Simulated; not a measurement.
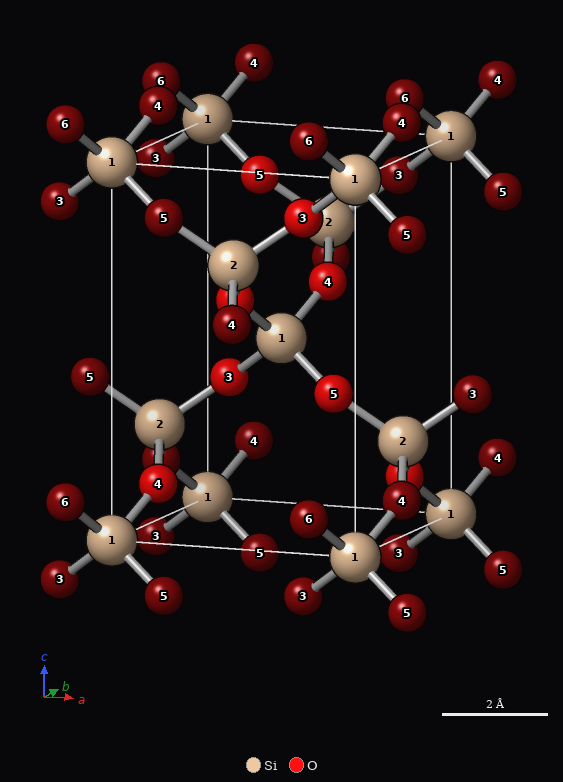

**Figure 1.** The input geometry (ball-and-stick view of the cell 2 times as large as that of the calculation, set on its symmetry axes, seen slightly off an axis; neighbours outside the cell are drawn fainter; atoms are numbered from 1 in the order of the input). An atom can appear more than once, as a periodic image.

Geometry relaxation of SiO2

The run: geometry relaxation of SiO2 (I-42d, 6 atoms in the cell). Method and program: DFT PBE, scalar-relativistic, plane waves, PAW, no spin polarisation.

The structure derives from an entry of the Crystallography Open Database. Figures and captions count atoms from 1; the log counts them from 0 in places.

### Output
```
Engine: dft, aarch64-unknown-linux-gnu
Pseudopotentials: kind: paw
Pseudopotential: Si, paw, valence charge 4, recommended cutoff 420 eV (normal), Si.paw
Pseudopotential: O, paw, valence charge 6, recommended cutoff 420 eV (normal), O.paw
Functional definition: PBE
  parameter kappa = 0.804
  parameter beta = 0.06672455060314922
  exchange = pbe_x(kappa = kappa, mu = beta*pi^2/3)
  correlation = pbe_c(beta = beta)
Crystal: 6 atoms, lattice volume = 93.224 Å³
Basis set: ecut = 420 eV, 1849 PW (Γ), exchange–correlation on 72×72×72 points (8 copies of the dense FFT grid, shifted against one another)
Bands: 22, of which v1, the nominal top of the filled ones, is band 16 counted from 1 (15 counted from 0)
Symmetry: 8 space group operations
Space group: I-42d (ITA 122), of the structure as read, at distance tolerance 4.5e-5 Å
k-points: 30 of 216 (time reversal used)
Non-local potential: Si, projectors of the file, l = 0: 2, l = 1: 2, l = 2: 2
Non-local potential: O, projectors of the file, l = 0: 2, l = 1: 2, l = 2: 1
PAW form: soft (Blöchl's): semilocal exchange-correlation on the pseudo side does not see the compensation charge
PAW one-centre angular grid: Si, 110 points (default); XC on 64 Gauss nodes
PAW one-centre angular grid: O, 110 points (default); XC on 64 Gauss nodes
Initial density: superposition of atomic densities (neutral atoms: chi_scale 0, normalization atom), corrected by the library's trained network
Initial wavefunctions: pseudopotential atomic-orbital guess
Functional: x = pbe(κ = 0.804, μ = 0.2195149727645171), c = pbe(β = 0.06672455060314922)
SCF iter   1: F=—  HF=-3548.206331 eV  |F-HF|=—  |Δ(HF+E_count)|=         —  Δρ=9.04e-4  dr2=1.75e-4  ethr=1.77e-3  ⟨swp⟩=7.1  Hψ=3939  notcnv=0
preconditioner: auto → none  [insulator: Δε(μ)=5.730 eV  Ē_g=16.431 eV  σ=0.020 eV  W_gap=1.00  n_scr=14 (ndim 8)  ℏωp=21.8 eV  f_vac=0.265  D(μ)=0.00/eV (n_scr^D=0)  ε∞_Penn≈2.8]
SCF iter   2: F=—  HF=-3548.208948 eV  |F-HF|=—  |Δ(HF+E_count)|=   2.62e-3  Δρ=4.82e-4  dr2=7.69e-5  ethr=5.48e-7  ⟨swp⟩=3.0  Hψ=1775  notcnv=0  defer=45
SCF iter   3: F=—  HF=-3548.209438 eV  |F-HF|=—  |Δ(HF+E_count)|=   4.91e-4  Δρ=1.92e-4  dr2=1.74e-5  ethr=2.40e-7  ⟨swp⟩=2.1  Hψ=1109  notcnv=0  defer=45
SCF iter   4: F=—  HF=-3548.209476 eV  |F-HF|=—  |Δ(HF+E_count)|=   3.71e-5  Δρ=7.57e-5  dr2=3.21e-6  ethr=5.44e-8  ⟨swp⟩=2.0  Hψ=1092  notcnv=0  defer=45
SCF iter   5: F=—  HF=-3548.209476 eV  |F-HF|=—  |Δ(HF+E_count)|=   2.16e-7  Δρ=2.71e-5  dr2=3.69e-7  ethr=1.00e-8  ⟨swp⟩=2.0  Hψ=975  notcnv=0  defer=45
SCF iter   6: F=-3548.209476 eV  HF=-3548.209476 eV  |F-HF|=4.76e-9  |Δ(HF+E_count)|=   3.98e-8  Δρ=5.68e-6  dr2=1.36e-8  ethr=3.13e-10  ⟨swp⟩=14.0  Hψ=4945  notcnv=0
SCF 1 converged in 6 iterations: F = -3548.209476 eV  dr2 = 1.36e-8
  greatest PAW one-centre occupation: 0.861 electrons in one spin orbital (limit 2), on the O atom at site 5 (counted from 0), in its partial waves of l = 0
relax step   1: F+E_penalty+E_count = -3548.20947577 eV  Δ(F+E_penalty+E_count) = +0.000e0 eV  max|allowed force component| = 4.990e-4 eV/Å  Δτ_max = 0.0000 Å  P = +0.012 GPa  Ω = 93.224 Å³  (6 SCF iters, dr2 threshold 1.00e-7 eV, accepted)
Initial density: handed on by an earlier stage of this run
Initial wavefunctions: pseudopotential atomic-orbital guess (no wavefunctions were taken with the density)
iter 1 solved again at ethr=2.31e-7 eV; its pass at ethr=3.10e-3 eV (dr2=7.39e-5 eV) is discarded
SCF iter   1: F=—  HF=-3548.209391 eV  |F-HF|=—  |Δ(HF+E_count)|=         —  Δρ=5.43e-6  dr2=1.08e-8  ethr=2.31e-7  ⟨swp⟩=3.0  Hψ=5974  notcnv=0
eigensolver tolerance schedule: the retry pair's looser diagonalisation over-reported the residual by 6867.71 of it (diagonalisation noise at 1.05 of the residual, at the tolerance the schedule requests for it); recorded, not acted on — ethr = c·dr2/N_el stays at c = 1.0e-1
preconditioner: auto → none  [insulator: Δε(μ)=5.734 eV  Ē_g=16.434 eV  σ=0.020 eV  W_gap=1.00  n_scr=14 (ndim 8)  ℏωp=21.8 eV  f_vac=0.263  D(μ)=0.00/eV (n_scr^D=0)  ε∞_Penn≈2.8]
SCF iter   2: F=—  HF=-3548.209476 eV  |F-HF|=—  |Δ(HF+E_count)|=   8.47e-5  Δρ=2.54e-6  dr2=2.49e-9  ethr=3.36e-11  ⟨swp⟩=3.0  Hψ=1484  notcnv=0
SCF iter   3: F=—  HF=-3548.209476 eV  |F-HF|=—  |Δ(HF+E_count)|=  4.72e-10  Δρ=1.21e-6  dr2=9.21e-10  ethr=7.79e-12  ⟨swp⟩=2.0  Hψ=1135  notcnv=0
SCF iter   4: F=-3548.209476 eV  HF=-3548.209476 eV  |F-HF|=1.23e-11  |Δ(HF+E_count)|=  2.69e-10  Δρ=2.28e-7  dr2=2.22e-11  ethr=1.00e-12  ⟨swp⟩=5.2  Hψ=3634  notcnv=0
SCF 2 converged in 4 iterations: F = -3548.209476 eV  dr2 = 2.22e-11
  greatest PAW one-centre occupation: 0.861 electrons in one spin orbital (limit 2), on the O atom at site 2 (counted from 0), in its partial waves of l = 0
relax step   2: F+E_penalty+E_count = -3548.20947577 eV  Δ(F+E_penalty+E_count) = -3.207e-9 eV  max|allowed force component| = 5.174e-4 eV/Å  Δτ_max = 0.0000 Å  P = +0.011 GPa  Ω = 93.224 Å³  stress off target by 2.52e-2 GPa  SCF on the basis re-selected at this cell (its energy is not comparable with the rows above)  (4 SCF iters)
```

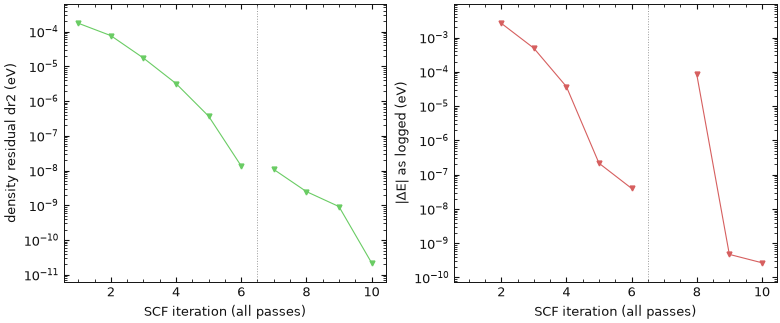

**Figure 2.** Convergence of the self-consistent field: density residual dr2 and size of the energy change against the SCF iteration. The dotted lines part the SCF passes of the relaxation: geometry steps, rejected trials and re-solves on a re-selected basis. The passes take 6 and 4 iterations.

```
basis re-selected at this cell: Δ(F+E_penalty+E_count) = -3.207e-9 eV, ΔP = -0.000 GPa vs the last step (what re-selecting the basis moved, of the pressure what is left beyond the Pulay correction that the steps carried, after the strain that the cell walked since its last selection, with what the two solves' SCF thresholds leave and, on support functions, any second-order correction that the steps lacked; it is no measure of the basis error at this ecutwfc). This SCF's stress stands 2.52e-2 GPa from its target on what of the cell is left free (relax.cell.stress_tol is 5.00e-2 GPa) and its largest allowed force component is 5.17e-4 eV/Å (relax.f_tol is 5.00e-3 eV/Å): within both
SCF converged after 4 iterations
Free energy (F): -3548.209476 eV
Harris-Foulkes:  -3548.209476 eV  (|F-HF|=1.23e-11)
Internal energy: -3548.209476 eV  (E = F + TS)
E sigma→0 (E₀):  -3548.209476 eV
Fermi energy:    3.393210 eV
--- Per-component energies (eV) ---
  E_band       = -196.199051
  E_kinetic    = 802.619319
  E_local      = -2382.681605  (includes V_loc(G=0)·N_el)
  E_nonlocal   = 239.669893
  E_hartree    = 885.103194
  E_xc         = -407.738499
  E_vxc        = -473.142845  (∫ρ·V_xc dr)
  E_paw        = -1662.205019  (= ΣΔE_a)
  E_vpaw       = -152.880409  (= ΣTr[D̂ρ^β])
  E_aug_tail   = 0.010376  (compensation charges beyond the density's cutoff)
  E_ewald      = -1022.987134
  E_smearing   = -0.000000  (= −TS)
  E_closure    = -0.000000  (closes the sum)
  Σ components = -3548.209476   (vs F -3548.209476, Δ=0.00e0)
--- Forces (eV/Å), atoms counted from 1 ---
  atom   1  Si     0.00000000    -0.00000000    -0.00000000
  atom   2  Si     0.00000000     0.00000000     0.00000000
  atom   3  O     -0.00000000    -0.00051739     0.00000000
  atom   4  O     -0.00051739    -0.00000000     0.00000000
  atom   5  O     -0.00000000     0.00051739     0.00000000
  atom   6  O      0.00051739     0.00000000     0.00000000
  max |Σ_I F_I| component: 2.41e-17 eV/Å
--- Stress (GPa, compression-positive) ---
        0.025238       0.000000       0.000000
       -0.000000       0.025238       0.000000
        0.000000       0.000000      -0.016406
  P = ⅓ Tr σ = 0.0114 GPa (0.114 kbar)
--- Band table (eV; the first three rows and the last of 30) ---
  k-point 0: bands = ["-18.5563", "-16.5549", "-16.5549", "-16.4994", "-8.6848", "-4.9392", "-4.9392", "-4.6912", "-1.9324", "-1.5286", "-1.0642", "-1.0642", "-1.0154", "-0.1303", "0.5263", "0.5263", "6.2601", "9.2653", "10.7547", "10.8156", "10.8156", "12.4274"]
  k-point 1: bands = ["-18.4484", "-16.7300", "-16.5602", "-16.5118", "-8.4020", "-5.1765", "-4.8103", "-4.5665", "-2.0020", "-1.4438", "-1.3615", "-1.1137", "-1.0755", "-0.0982", "0.4426", "0.4433", "6.8203", "9.5789", "10.1093", "10.6684", "11.5956", "12.0304"]
  k-point 2: bands = ["-18.1405", "-17.1639", "-16.5680", "-16.5398", "-7.6624", "-5.7967", "-4.5104", "-4.3624", "-2.1415", "-1.8120", "-1.4043", "-1.3871", "-0.8933", "-0.1412", "0.2502", "0.2774", "8.1375", "9.9550", "10.0053", "10.7105", "11.7373", "11.8419"]
  k-point 29: bands = ["-17.6709", "-17.6709", "-16.5848", "-16.5848", "-6.5434", "-6.5434", "-4.3901", "-4.3901", "-1.9042", "-1.9042", "-1.5307", "-1.5307", "-0.9043", "-0.9043", "0.1901", "0.1901", "9.2587", "9.2587", "10.7272", "10.7272", "11.8285", "11.8285"]
--- Relaxed structure (1 steps of the walk, 1 accepted, 1 SCFs on fresh bases) ---
  F+E_penalty+E_count = -3548.20947577 eV   max|allowed force component| = 5.174e-4 eV/Å   (the final SCF, on the basis selected at the relaxed cell)
  cell:  # Å, volume = 93.2239 Å³
    - [-2.5133693069, 2.5133693069, 3.6893905616]
    - [2.5133693069, -2.5133693069, 3.6893905616]
    - [2.5133693069, 2.5133693069, -3.6893905616]
  atoms:
    - { symbol: Si, position: [0.0, 0.0, 0.0] }
    - { symbol: Si, position: [0.7500000000000001, 0.24999999999999994, 0.5000000000000001] }
    - { symbol: O, position: [0.9670112707, 0.625, 0.8420112707] }
    - { symbol: O, position: [0.37500000000000006, 0.21701127070000004, 0.3420112707] }
    - { symbol: O, position: [0.7829887293, 0.125, 0.15798872930000002] }
    - { symbol: O, position: [0.875, 0.03298872930000003, 0.6579887293] }
```

### Trajectory as extended XYZ (Å, eV, eV/Å), 2 frames, from step=1 to step=2
```
6
Lattice="-2.5134 2.5134 3.6894 2.5134 -2.5134 3.6894 2.5134 2.5134 -3.6894" Properties=species:S:1:pos:R:3:forces:R:3 step=1 energy=-3548.20948 pressure_GPa=0.01
Si    0.0000    0.0000    0.0000    0.0000   0.0000   0.0000
Si    0.0000    2.5134    1.8447    0.0000   0.0000   0.0000
O     1.2567    2.9759    2.7670    0.0000  -0.0005   0.0000
O     0.4625    1.2567    0.9223   -0.0005   0.0000   0.0000
O    -1.2567    2.0509    2.7670    0.0000   0.0005   0.0000
O    -0.4625    3.7701    0.9223    0.0005   0.0000   0.0000
6
Lattice="-2.5134 2.5134 3.6894 2.5134 -2.5134 3.6894 2.5134 2.5134 -3.6894" Properties=species:S:1:pos:R:3:forces:R:3 step=2 energy=-3548.20948 pressure_GPa=0.01
Si    0.0000    0.0000    0.0000    0.0000   0.0000   0.0000
Si    0.0000    2.5134    1.8447    0.0000   0.0000   0.0000
O     1.2567    2.9759    2.7670    0.0000  -0.0005   0.0000
O     0.4625    1.2567    0.9223   -0.0005   0.0000   0.0000
O    -1.2567    2.0509    2.7670    0.0000   0.0005   0.0000
O    -0.4625    3.7701    0.9223    0.0005   0.0000   0.0000
```

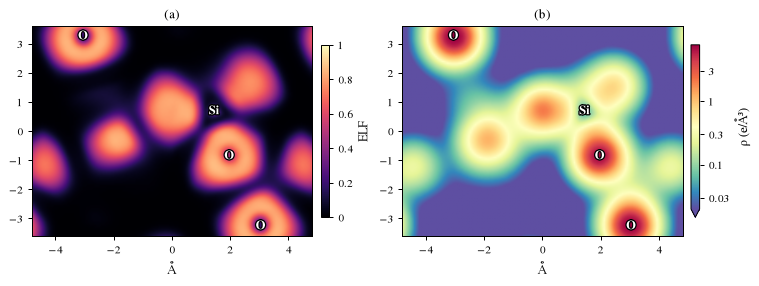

**Figure 3.** (a) electron localisation function; (b) valence charge density (pseudo) on the (111) plane of the conventional cell. Si–O (1.63 Å): ρ is about 1.2 e/Å³ halfway; the ELF peaks at about 0.85 between the atoms (a shared but strongly polarised pair). The density dies away to nearly zero in the voids. The plotted fields are those of the smooth pseudo-waves, so they aren't physical inside the PAW spheres.

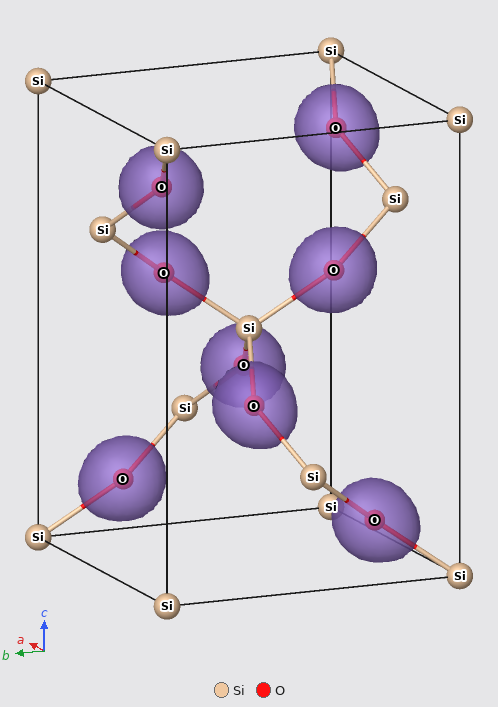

**Figure 4.** Isosurface of the valence electron density at 1.5 e/Å³ (purple), seen at an oblique angle. Sticks mark near contacts. The outline is the cell set on symmetry axes. At this value the density breaks into separate islands; it holds about 50 % of the electrons treated as valence. It is pinched off along the Si–O (1.63 Å) contacts. On the grid the lowest density along these lines, outside the cores, is 1 e/Å³ (Si–O, 1.63 Å).

This output came from the following input.

### Input file
```yaml
crystal:
  lattice:
    - [-2.5133693069, 2.5133693069, 3.6893905616]
    - [2.5133693069, -2.5133693069, 3.6893905616]
    - [2.5133693069, 2.5133693069, -3.6893905616]
  atoms:
    - { symbol: Si, position: [0.0, 0.0, 0.0] }
    - { symbol: Si, position: [0.75, 0.25, 0.5] }
    - { symbol: O, position: [0.9670112707, 0.625, 0.8420112707] }
    - { symbol: O, position: [0.375, 0.2170112707, 0.3420112707] }
    - { symbol: O, position: [0.7829887293, 0.125, 0.1579887293] }
    - { symbol: O, position: [0.875, 0.0329887293, 0.6579887293] }
basis:
  ecutwfc: 420
kpoints:
  mp_grid: { grid: [6, 6, 6] }
hamiltonian:
  xc: pbe
scf:
  occupations: { method: gaussian, width: 0.02 }
output:
  forces: true
  stress: true
  eigenvalues: true
  write_density: true
  write_potential: true
  elf: true
  volumetric_format: npy
relax:
  adjacent_minimum: "off"
  f_tol: 0.005
  max_steps: 80
  cell: { stress_tol: 0.05 }
```

Launched with:
```bash
dft run input.yaml --threads 4 --pin off --max-ram 12288MiB --backend cpu --events-out ev --progress --plain --runs-dir out
```

### Key numbers

- outcome: converged
- space group (tolerance 0.01 Å): I-42d (122)
- electrons treated: 32
- free energy: −3548.2095 eV
- Fermi energy: 3.393 eV
- gap on the k-point mesh: 5.73 eV
- pressure: 0.01 GPa
- final volume: 93.22 Å³
- largest force (length of the vector) at the end: 0.001 eV/Å
- final cell: a = 5.123 Å, b = 5.123 Å, c = 5.123 Å, α = 121.24°, β = 121.24°, γ = 87.87°
- hardware: 4 threads of Arm Neoverse V2, 24 GiB of memory available, shared host
- wall time: 3.6 s (CPU time 14 s)
- peak memory: 0.38 GiB
